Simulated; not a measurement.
# Calculations on HfZn2

### Relaxation

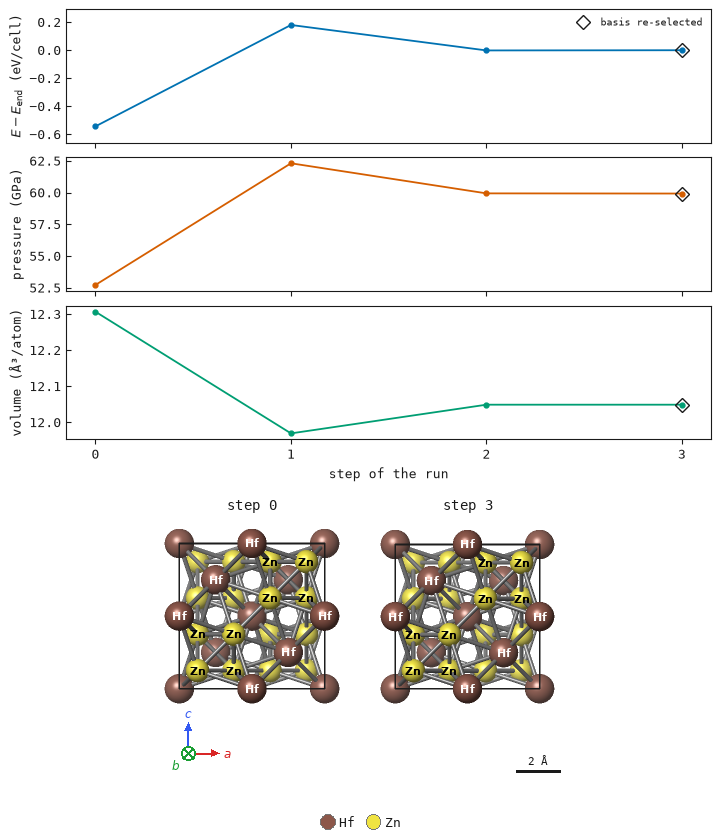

First and last geometry of a relaxation of solid HfZn2 (set up in Fd-3m), with the history of the run. Style: ball-and-stick. Shown: the conventional cell (4 times the calculation's cell), along the b axis. Lengths and directions refer to the drawn axes.

Case: relaxed at 60 GPa.

Theory: DFT PBEsol, scalar-relativistic, plane waves, PAW.

Input
```yaml
crystal:
  lattice:
    - [0.0, 3.3298230736, 3.3298230736]
    - [3.3298230736, 0.0, 3.3298230736]
    - [3.3298230736, 3.3298230736, 0.0]
  atoms:
    - { symbol: Hf, position: [0.5, 0.5, 0.5] }
    - { symbol: Hf, position: [0.75, 0.75, 0.75] }
    - { symbol: Zn, position: [0.125, 0.125, 0.125] }
    - { symbol: Zn, position: [0.625, 0.125, 0.125] }
    - { symbol: Zn, position: [0.125, 0.125, 0.625] }
    - { symbol: Zn, position: [0.125, 0.625, 0.125] }
basis:
  ecutwfc: 420
kpoints:
  mp_grid: { grid: [10, 10, 10] }
hamiltonian:
  xc: pbesol
scf:
  occupations: { method: gaussian, width: 0.1 }
output:
  forces: true
  stress: true
  eigenvalues: true
relax:
  adjacent_minimum: "off"
  f_tol: 0.008
  max_steps: 50
  cell: { stress_tol: 0.08, p_target: 60.0 }
```

Run as
```bash
dft run input.yaml --threads 1 --pin off --max-ram 2560MiB --backend cpu --events-out ev --progress --plain --runs-dir out
```

Question: What do the curves and the structures tell?

Answer: It converged. The energy rises by 0.543 eV per cell of the calculation in 2 accepted moves (3 points after the start). With the target pressure of 60 GPa, the enthalpy E + pV changes by −36.0 meV per cell of the calculation. All forces vanish by symmetry, so only the cell relaxes. Pressure: 52.73 GPa at the start and 59.93 GPa at the end. The SCF was repeated once at an unchanged geometry on a basis and grid sized afresh for the cell, which shifted the energy by 1.5 meV per cell of the calculation at most. No atom moves by more than 0.005 Å relative to the cell. The drawn cell changes as follows: a = b = c 6.660 → 6.613 Å (−0.7 %); the volume changes by −2.1 %. Near-neighbour distances that change, for instance: Hf1–Hf2 2.884 → 2.863 Å, Hf1–Zn3 2.761 → 2.742 Å, Zn3–Zn4 2.355 → 2.338 Å. The space group stays Fd-3m (No. 227). Cost: 84 s on 1 thread of Arm Neoverse V1, with other jobs on the host, peak memory 0.47 GiB.

### Relaxation

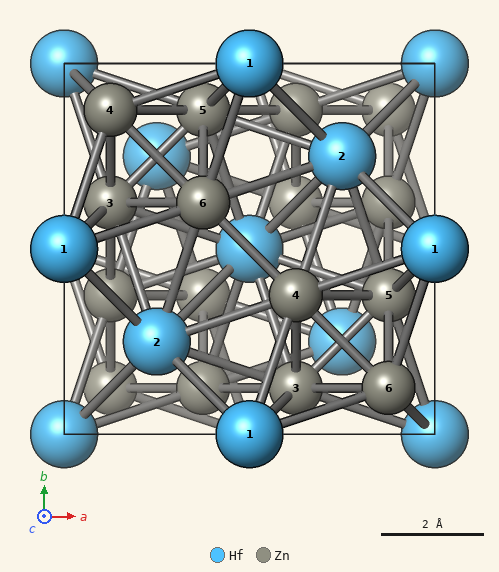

This is the input geometry for a relaxation of crystalline HfZn2 (set up in Fd-3m). A ball-and-stick model of the conventional cell (4 times the calculation's cell), seen along the c axis. Lengths and directions refer to the drawn axes.

Method: DFT PBEsol, scalar-relativistic, plane waves, PAW.

The input:
```yaml
crystal:
  lattice:
    - [0.0, 3.66, 3.66]
    - [3.66, 0.0, 3.66]
    - [3.66, 3.66, 0.0]
  atoms:
    - { symbol: Hf, position: [0.5, 0.5, 0.5] }
    - { symbol: Hf, position: [0.75, 0.75, 0.75] }
    - { symbol: Zn, position: [0.125, 0.125, 0.125] }
    - { symbol: Zn, position: [0.625, 0.125, 0.125] }
    - { symbol: Zn, position: [0.125, 0.125, 0.625] }
    - { symbol: Zn, position: [0.125, 0.625, 0.125] }
basis:
  ecutwfc: 420
kpoints:
  mp_grid: { grid: [8, 8, 8] }
hamiltonian:
  xc: pbesol
scf:
  occupations: { method: gaussian, width: 0.1 }
output:
  forces: true
  stress: true
  eigenvalues: true
  write_density: true
  write_potential: true
  elf: true
  volumetric_format: npy
relax:
  adjacent_minimum: "off"
  f_tol: 0.005
  max_steps: 80
  cell: { stress_tol: 0.05 }
```

Launched with:
```bash
dft run input.yaml --threads 1 --pin off --max-ram 2560MiB --backend cpu --events-out ev --progress --plain --runs-dir out
```

> Predict the outcome.

The energy falls by 45.9 meV per cell of the calculation in 3 accepted moves (4 points after the start). All forces vanish by symmetry, so only the cell relaxes. The pressure goes from −4.12 to 0.00 GPa. The SCF was repeated once at an unchanged geometry on a basis and grid sized afresh for the cell, which shifted the energy by 1.6 meV per cell of the calculation at most. The atoms keep their places relative to the cell (all moves are under 0.005 Å). Cell: a = b = c 7.320 → 7.233 Å (−1.2 %). Volume −3.5 %. Near-neighbour distances that change, for instance: Hf1–Hf2 3.170 → 3.132 Å, Hf1–Zn3 3.035 → 2.999 Å, Zn3–Zn4 2.588 → 2.557 Å. The space group stays Fd-3m (No. 227).

After the run, drawn alike:

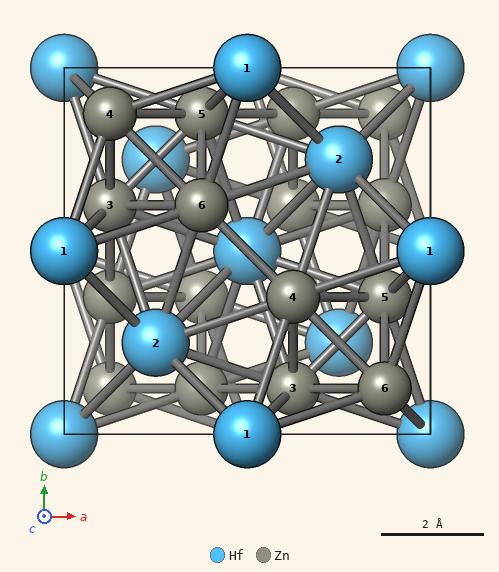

### Series

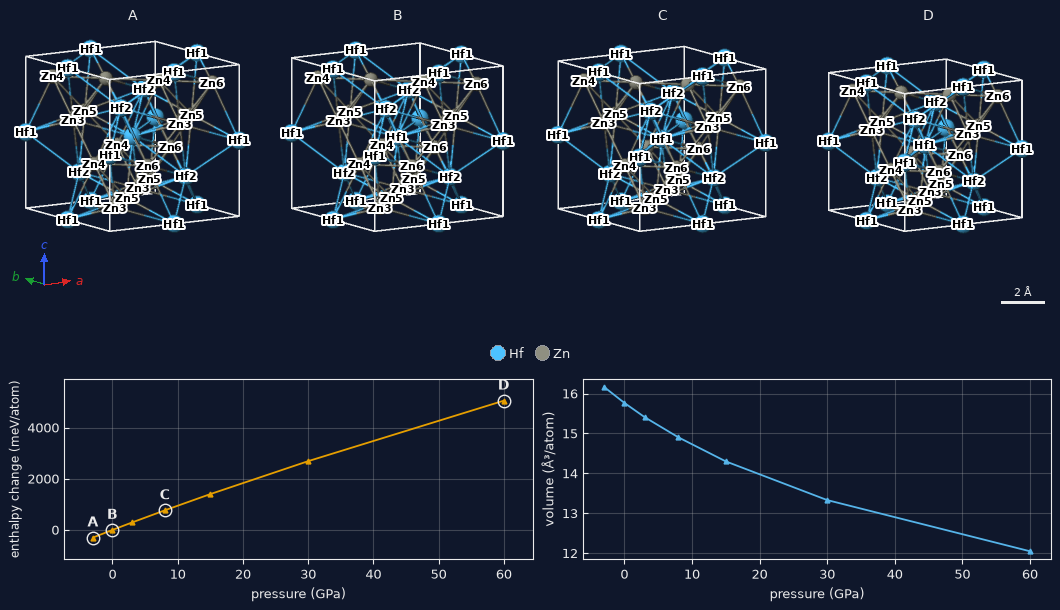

Members of a series of calculations on solid HfZn2 (set up in Fd-3m), marked on the first curve. Style: ball-and-stick. Shown: the conventional cell (4 times the calculation's cell), from a free direction. Lengths and directions refer to the drawn axes.

Theory: DFT PBEsol, scalar-relativistic, plane waves, PAW. Settings: plane-wave cutoff 420 eV; occupations gaussian; smearing width 0.1 eV; no spin polarisation. The k-mesh is chosen for each cell (8×8×8, 10×10×10).

Describe the series.

Answer. The structure is relaxed at several pressures. A (pressure −3.0 GPa): enthalpy change −299 meV/atom, volume 16.17 Å³ per atom. B (pressure 0.0 GPa): enthalpy change 0.0 meV/atom, volume 15.77 Å³ per atom. C (pressure 8.0 GPa): enthalpy change 764 meV/atom, volume 14.90 Å³ per atom. D (pressure 60.0 GPa): enthalpy change 5056 meV/atom, volume 12.05 Å³ per atom. The rest compares A with D. Cell: a = b = c 7.294 → 6.613 Å (−9.3 %). Volume −25.5 %. Among the bonded contacts that change: Hf–Hf 3.158 → 2.863 Å, Hf–Zn 3.024 → 2.742 Å, Zn–Zn 2.579 → 2.338 Å.
